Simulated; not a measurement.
HfGeS

```
Hf Ge S
1.0
     3.60824    0.00000    0.00000
     0.00000    3.60824    0.00000
     0.00000    0.00000    7.94603
Hf Ge S
2 2 2
Direct
  0.00000 0.50000 0.27364
  0.50000 0.00000 0.72636
  0.00000 0.00000 0.00000
  0.50000 0.50000 0.00000
  0.00000 0.50000 0.61992
  0.50000 0.00000 0.38008
```

Space group P4/nmm.

These are results of an electronic-structure code, DFT r2SCAN, scalar-relativistic, plane waves, PAW, not measurements.

What will maps of the valence pseudo-density and electron localisation function show?

Answer. Hf–Ge (2.83 Å): ρ is about 0.3 e/Å³ halfway; the ELF peaks at about 0.65 in the valence shell of Ge, 1.2 Å from its nucleus, and is about 0.45 at the midpoint.
Hf–S (2.75 Å): ρ at the midpoint is about 0.32 e/Å³; the ELF peaks at about 0.90 in the valence shell of S, 0.9 Å from its nucleus, and is about 0.40 at the midpoint.

Does the calculation make it a metal, or give it a gap?

Answer. It has no gap at the Fermi level at this level of theory.

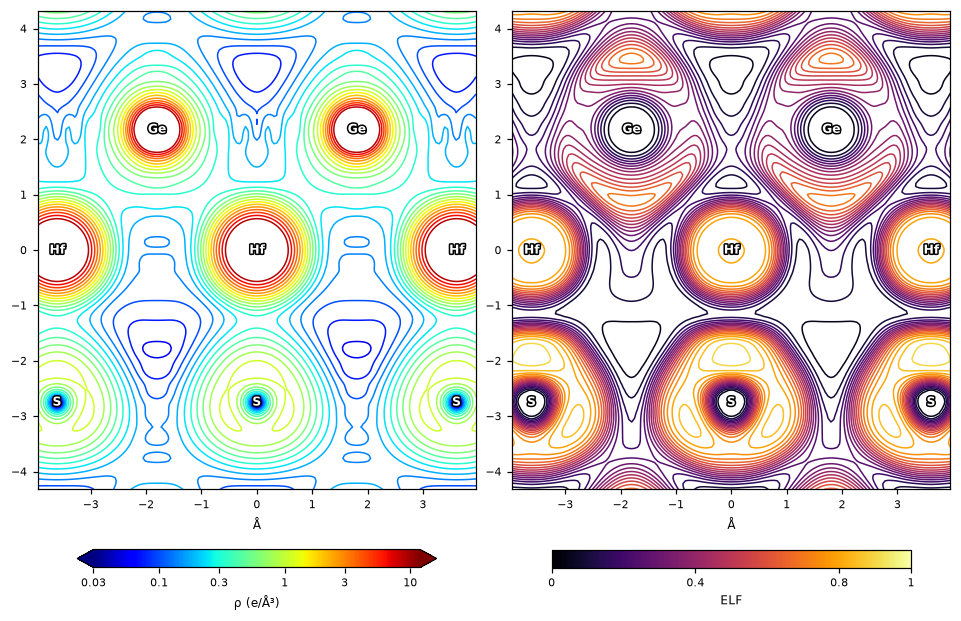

Computed valence pseudo-density and electron localisation function on the (100) plane of the conventional cell, in this order. 

Run time: the run behind this (6 atoms in its input) took 6.6 min (wall time) on one thread of Arm Neoverse V2, with a peak memory of 0.9 GiB. Command: `dft run input.yaml --threads 1 --pin off --max-ram 2560MiB --backend cpu --events-out ev --progress --plain --runs-dir out`. The host was shared with other jobs. The program was a development build.
